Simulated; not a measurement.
# BaTiO$_{3}$: a changed input and its effect

System: BaTiO$_{3}$ (10 atoms in the cell).
Method of run 1: DFT with r2SCAN, PAW plane waves, no spin polarisation.

The structure derives from an entry of the Crystallography Open Database. Text and figures count atoms from 1; the logs count them from 0 in places.

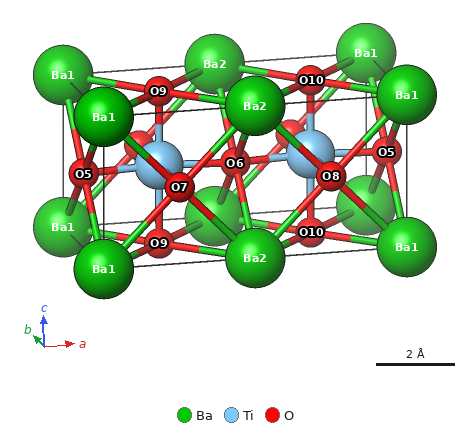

Figure 1. The input geometry (ball-and-stick view of the cell of the calculation, seen slightly off an axis; atoms are numbered from 1 in the order of the input).

## Input, run 1
```yaml
crystal:
  lattice:
    - [-8.06670129, 0.0, 0.0]
    - [0.0, -2.87212104, 2.88097921]
    - [0.0, 2.87212104, 2.88097921]
  atoms:
    - { symbol: Ba, position: [0.0, 0.0, 0.0] }
    - { symbol: Ba, position: [0.5, 0.0, 0.0] }
    - { symbol: Ti, position: [0.25, 0.5079, 0.5079] }
    - { symbol: Ti, position: [0.75, 0.5079, 0.5079] }
    - { symbol: O, position: [0.0, 0.4921, 0.4921] }
    - { symbol: O, position: [0.5, 0.4921, 0.4921] }
    - { symbol: O, position: [0.25, 0.99371, 0.50251] }
    - { symbol: O, position: [0.75, 0.99371, 0.50251] }
    - { symbol: O, position: [0.25, 0.50251, 0.99371] }
    - { symbol: O, position: [0.75, 0.50251, 0.99371] }
  symmetry: { tolerance: 0.0003 }
kpoints:
  mp_grid: { grid: [3, 5, 5], shift: [0, 0, 0] }
magnetization:
  spin_polarized: false
scf:
  occupations: { method: fermi_dirac }
hamiltonian:
  pseudopotentials: { kind: paw }
  xc: r2scan
basis:
  ecutwfc: 500
output:
  forces: true
  stress: true
  eigenvalues: true
```

Launched with:
```bash
dft run input.yaml --threads 1 --pin off --max-ram 2560MiB --backend cpu --events-out ev --progress --plain --runs-dir out
```

Hardware: 1 thread of Arm Neoverse V1, 24 GiB of memory available, shared host.

## Output, shortened to warnings, some set-up lines, iterations and results (run 1)
```
Basis set: ecut = 500 eV, 3429 PW (Γ), exchange–correlation on 240×120×120 points (64 copies of the dense FFT grid, shifted against one another)
Symmetry: 8 space group operations
k-points: 18 of 75 (time reversal used)
Initial density: superposition of atomic densities (neutral atoms: chi_scale 0, normalization atom), corrected by the library's trained network
[...]
SCF iter   1: F=—  HF=-20367.299675 eV  |F-HF|=—  |Δ(HF+E_count)|=         —  Δρ=2.20e-2  dr2=8.35e-1  dr2_τ=4.51e-1  ethr=1.77e-3  ⟨swp⟩=6.6  Hψ=3821  notcnv=0
SCF iter   2: F=—  HF=-20367.475385 eV  |F-HF|=—  |Δ(HF+E_count)|=   1.76e-1  Δρ=1.23e-2  dr2=1.34e-1  dr2_τ=4.82e-2  ethr=1.04e-3  ⟨swp⟩=3.2  Hψ=1699  notcnv=0  defer=30
SCF iter   3: F=—  HF=-20367.457532 eV  |F-HF|=—  |Δ(HF+E_count)|=   1.79e-2  Δρ=3.66e-3  dr2=1.26e-2  dr2_τ=8.97e-4  ethr=1.67e-4  ⟨swp⟩=2.0  Hψ=1344  notcnv=0  defer=30
SCF iter   4: F=—  HF=-20367.455704 eV  |F-HF|=—  |Δ(HF+E_count)|=   1.83e-3  Δρ=1.55e-3  dr2=2.39e-3  dr2_τ=3.69e-4  ethr=1.58e-5  ⟨swp⟩=2.0  Hψ=1392  notcnv=0  defer=30
SCF iter   5: F=—  HF=-20367.455378 eV  |F-HF|=—  |Δ(HF+E_count)|=   3.26e-4  Δρ=3.19e-4  dr2=1.08e-4  dr2_τ=8.56e-6  ethr=2.98e-6  ⟨swp⟩=2.4  Hψ=1301  notcnv=0  defer=30
SCF iter   6: F=—  HF=-20367.455385 eV  |F-HF|=—  |Δ(HF+E_count)|=   6.77e-6  Δρ=7.76e-5  dr2=9.48e-6  dr2_τ=6.08e-7  ethr=1.36e-7  ⟨swp⟩=2.5  Hψ=1455  notcnv=0  defer=30
SCF iter   7: F=—  HF=-20367.455378 eV  |F-HF|=—  |Δ(HF+E_count)|=   7.31e-6  Δρ=4.12e-5  dr2=1.91e-6  dr2_τ=2.36e-7  ethr=1.19e-8  ⟨swp⟩=2.0  Hψ=1380  notcnv=0  defer=30
SCF iter   8: F=—  HF=-20367.455377 eV  |F-HF|=—  |Δ(HF+E_count)|=   3.19e-7  Δρ=9.83e-6  dr2=1.36e-7  dr2_τ=1.26e-8  ethr=2.39e-9  ⟨swp⟩=2.0  Hψ=1390  notcnv=0  defer=30
SCF iter   9: F=-20367.455377 eV  HF=-20367.455377 eV  |F-HF|=3.53e-10  |Δ(HF+E_count)|=   1.36e-8  Δρ=9.30e-7  dr2=6.42e-10  dr2_τ=1.26e-10  ethr=1.25e-10  ⟨swp⟩=8.6  …
SCF 1 converged in 9 iterations: F = -20367.455377 eV  dr2 = 6.42e-10
SCF converged after 9 iterations
Free energy (F): -20367.455377 eV
Harris-Foulkes:  -20367.455377 eV  (|F-HF|=3.53e-10)
Internal energy: -20367.455359 eV  (E = F + TS)
E sigma→0 (E₀):  -20367.455368 eV
Entropy (-TS):   -0.000019 eV (-0.002 meV/atom)
Fermi energy:    10.522447 eV
--- Per-component energies (eV) ---
  E_band       = -394.115068
  E_kinetic    = 1937.735808
  E_local      = -4285.165954  (includes V_loc(G=0)·N_el)
  E_nonlocal   = 398.068450
  E_hartree    = 1663.168683
  E_xc         = -948.128950
  E_vxc        = -1205.131664  (∫ρ·V_xc dr)
  E_paw        = -13568.351162  (= ΣΔE_a)
  E_vpaw       = -639.595126  (= ΣTr[D̂ρ^β])
  E_aug_tail   = 0.005951  (compensation charges beyond the density's cutoff)
  E_vtau       = 73.630326  (kinetic-family band-sum trace: ∫τ·v_τ [+ j·A + Jᵃ·Aᵃ] dr)
  E_ewald      = -5564.230456
  E_core_change = -0.557728  (= ΣΔE_core)
  E_smearing   = -0.000019  (= −TS)
  E_closure    = 0.000000  (closes the sum)
  Σ components = -20367.455377   (vs F -20367.455377, Δ=0.00e0)
--- Forces (eV/Å), atoms counted from 1 ---
  atom   1  Ba     0.00000000    -0.00000000     0.08971981
  atom   2  Ba     0.00000000    -0.00000000     0.08971981
  atom   3  Ti     0.00000000    -0.00000000     0.35555977
  atom   4  Ti     0.00000000    -0.00000000     0.35555977
  atom   5  O      0.00000000    -0.00000000     0.13151762
  atom   6  O      0.00000000    -0.00000000     0.13151762
  atom   7  O      0.00000000     0.12737754    -0.28833347
  atom   8  O      0.00000000     0.12737754    -0.28833347
  atom   9  O      0.00000000    -0.12737754    -0.28833347
  atom  10  O      0.00000000    -0.12737754    -0.28833347
  max |Σ_I F_I| component: 2.61e-4 eV/Å
--- Stress (GPa, compression-positive) ---
       -6.625801       0.000000      -0.000000
        0.000000      -7.158732       0.000000
       -0.000000       0.000000      -7.845163
  P = ⅓ Tr σ = -7.2099 GPa (-72.099 kbar)
```

The input of run 2 differs as follows (lines with − go, lines with + come):
```diff
-  occupations: { method: fermi_dirac }
+  occupations: { method: cold, width: 0.2 }
+  n_extra_bands: 4
+  hubbard: { sites: [{ species: Ti, l: d, u_eff: 4.0 }], double_counting: amf }
```

Predict how the results change.

The total energies belong to different models, so their difference says nothing on which is more stable or more accurate. The largest force goes from 0.356 to 0.320 eV/Å. The SCF takes 10 iterations against 9. The two runs start from different initial densities, which also moves the count.

## Output, shortened to warnings, some set-up lines, iterations and results (run 2)
```
Basis set: ecut = 500 eV, 3429 PW (Γ), exchange–correlation on 240×120×120 points (64 copies of the dense FFT grid, shifted against one another)
Symmetry: 8 space group operations
k-points: 18 of 75 (time reversal used)
Initial density: superposition of atomic densities (chi_scale 0.1, normalization cell, long waves of neutral atoms under a Hubbard term (reshape's long-wave potential 0.00 eV rms, cloud 2.81 Å wide))
[...]
SCF iter   1: F=—  HF=-20367.479070 eV  |F-HF|=—  |Δ(HF+E_count)|=         —  Δρ=5.61e-2  dr2=5.19e0  dr2_τ=4.27e-1  ethr=3.10e-3  ⟨swp⟩=5.7  Hψ=3334  notcnv=0
SCF iter   2: F=—  HF=-20367.511065 eV  |F-HF|=—  |Δ(HF+E_count)|=   3.20e-2  S|Δr|=    0.00e0  Δρ=2.98e-2  dr2=9.57e-1  dr2_τ=1.12e-1  ethr=3.10e-3  ⟨swp⟩=3.4  Hψ=1807  …
SCF iter   3: F=—  HF=-20367.571719 eV  |F-HF|=—  |Δ(HF+E_count)|=   6.07e-2  S|Δr|=    0.00e0  Δρ=1.39e-2  dr2=3.40e-1  dr2_τ=2.56e-2  ethr=1.20e-3  ⟨swp⟩=2.0  Hψ=1187  …
SCF iter   4: F=—  HF=-20367.559375 eV  |F-HF|=—  |Δ(HF+E_count)|=   1.23e-2  S|Δr|=    0.00e0  Δρ=6.67e-3  dr2=5.43e-2  dr2_τ=7.83e-3  ethr=4.25e-4  ⟨swp⟩=2.0  Hψ=1404  …
SCF iter   5: F=—  HF=-20367.554985 eV  |F-HF|=—  |Δ(HF+E_count)|=   4.39e-3  S|Δr|=    0.00e0  Δρ=1.37e-3  dr2=2.12e-3  dr2_τ=2.40e-4  ethr=6.79e-5  ⟨swp⟩=2.1  Hψ=1343  …
SCF iter   6: F=—  HF=-20367.555531 eV  |F-HF|=—  |Δ(HF+E_count)|=   5.46e-4  S|Δr|=    0.00e0  Δρ=3.70e-4  dr2=2.03e-4  dr2_τ=1.08e-5  ethr=2.65e-6  ⟨swp⟩=2.0  Hψ=1336  …
SCF iter   7: F=—  HF=-20367.555558 eV  |F-HF|=—  |Δ(HF+E_count)|=   2.72e-5  S|Δr|=    0.00e0  Δρ=1.29e-4  dr2=1.84e-5  dr2_τ=2.16e-6  ethr=2.53e-7  ⟨swp⟩=2.6  Hψ=1436  …
SCF iter   8: F=—  HF=-20367.555550 eV  |F-HF|=—  |Δ(HF+E_count)|=   7.81e-6  S|Δr|=    0.00e0  Δρ=5.19e-5  dr2=2.82e-6  dr2_τ=4.75e-7  ethr=2.30e-8  ⟨swp⟩=2.0  Hψ=1330  …
SCF iter   9: F=—  HF=-20367.555550 eV  |F-HF|=—  |Δ(HF+E_count)|=   1.48e-7  S|Δr|=    0.00e0  Δρ=1.34e-5  dr2=1.90e-7  dr2_τ=9.77e-9  ethr=3.52e-9  ⟨swp⟩=2.0  Hψ=1244  …
SCF iter  10: F=-20367.555550 eV  HF=-20367.555550 eV  |F-HF|=2.20e-9  |Δ(HF+E_count)|=  7.64e-10  S|Δr|=    0.00e0  Δρ=2.18e-6  dr2=4.99e-9  dr2_τ=2.34e-10  ethr=1.25e-10  …
SCF 1 converged in 10 iterations: F = -20367.555550 eV  dr2 = 4.99e-9
SCF converged after 10 iterations
Stability not checked: this state was not tested for a lower state beside it, because cold or Methfessel-Paxton smearing, or corrected tetrahedra, fill the levels in a way that the test cannot read (fill_not_monotonic; see scf.lower_state_search)
Free energy (F): -20367.555550 eV
Harris-Foulkes:  -20367.555550 eV  (|F-HF|=2.20e-9)
Internal energy: -20367.555550 eV  (E = F + TS)
E sigma→0 (E₀):  -20367.555550 eV
Fermi energy:    10.696379 eV
Step filling:    the computed levels leave a gap of 2.3408 eV = 11.7 smearing widths at the electron count; against every level under it full and every level over it empty, smearing changes F+E_penalty+E_count by -1.37e-17 meV and its σ→0 estimate by -3.69e-15 meV
--- Per-component energies (eV) ---
  E_band       = -394.491064
  E_kinetic    = 1937.732790
  E_local      = -4285.030761  (includes V_loc(G=0)·N_el)
  E_nonlocal   = 398.155861
  E_hartree    = 1663.042481
  E_xc         = -948.113596
  E_vxc        = -1205.126708  (∫ρ·V_xc dr)
  E_hubbard    = -0.121239  (on-site DFT+U / exact-exchange correction)
  E_vhub       = -0.242478  (the Hubbard potential's part of the band-sum identity)
  E_paw        = -13568.438856  (= ΣΔE_a)
  E_vpaw       = -639.712460  (= ΣTr[D̂ρ^β])
  E_aug_tail   = 0.005954  (compensation charges beyond the density's cutoff)
  E_vtau       = 73.640912  (kinetic-family band-sum trace: ∫τ·v_τ [+ j·A + Jᵃ·Aᵃ] dr)
  E_ewald      = -5564.230456
  E_core_change = -0.557728  (= ΣΔE_core)
  E_smearing   = 0.000000  (= −TS)
  E_closure    = -0.000000  (closes the sum)
  Σ components = -20367.555550   (vs F -20367.555550, Δ=0.00e0)
DFT+U double counting: amf (around mean field; hamiltonian.hubbard.double_counting)
--- Forces (eV/Å), atoms counted from 1 ---
  atom   1  Ba     0.00000000    -0.00000000     0.09023380
  atom   2  Ba     0.00000000    -0.00000000     0.09023380
  atom   3  Ti     0.00000000    -0.00000000     0.32002459
  atom   4  Ti     0.00000000    -0.00000000     0.32002459
  atom   5  O      0.00000000    -0.00000000     0.14016778
  atom   6  O      0.00000000    -0.00000000     0.14016778
  atom   7  O      0.00000000     0.12251935    -0.27516493
  atom   8  O      0.00000000     0.12251935    -0.27516493
  atom   9  O      0.00000000    -0.12251935    -0.27516493
  atom  10  O      0.00000000    -0.12251935    -0.27516493
  max |Σ_I F_I| component: 1.93e-4 eV/Å
--- Stress (GPa, compression-positive) ---
       -6.731681       0.000000      -0.000000
        0.000000      -7.268669       0.000000
       -0.000000       0.000000      -7.941465
  P = ⅓ Tr σ = -7.3139 GPa (-73.139 kbar)
Occupation matrices written to [file]
```

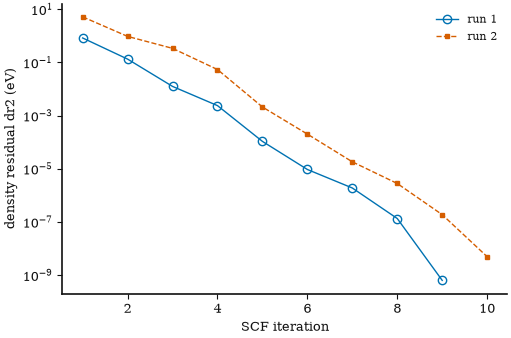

Figure 2. Convergence of the two runs: density residual dr2 against the SCF iteration. Run 1 takes 9 iterations in all, and run 2 takes 10.

## The two runs side by side

| quantity | run 1 | run 2 |
| --- | --- | --- |
| outcome | converged | converged |
| free energy per atom (eV) | −2036.7455 | −2036.7556 |
| pressure (GPa) | −7.21 | −7.31 |
| largest force (eV/Å) | 0.356 | 0.320 |
| SCF iterations | 9 | 10 |
| irreducible k-points | 18 | 18 |
| plane waves at Γ | 3429 | 3429 |
| gap on the mesh (eV) | – | 2.34 |
| wall time (shared host) | 35 s | 38 s |

For run 1: The cell is under a tension of 7.2 GPa at this level, so it is not at its volume of zero pressure. For run 2: These settings are looser than, or depart from, a standard set-up, so the numbers are not reference values for this system.
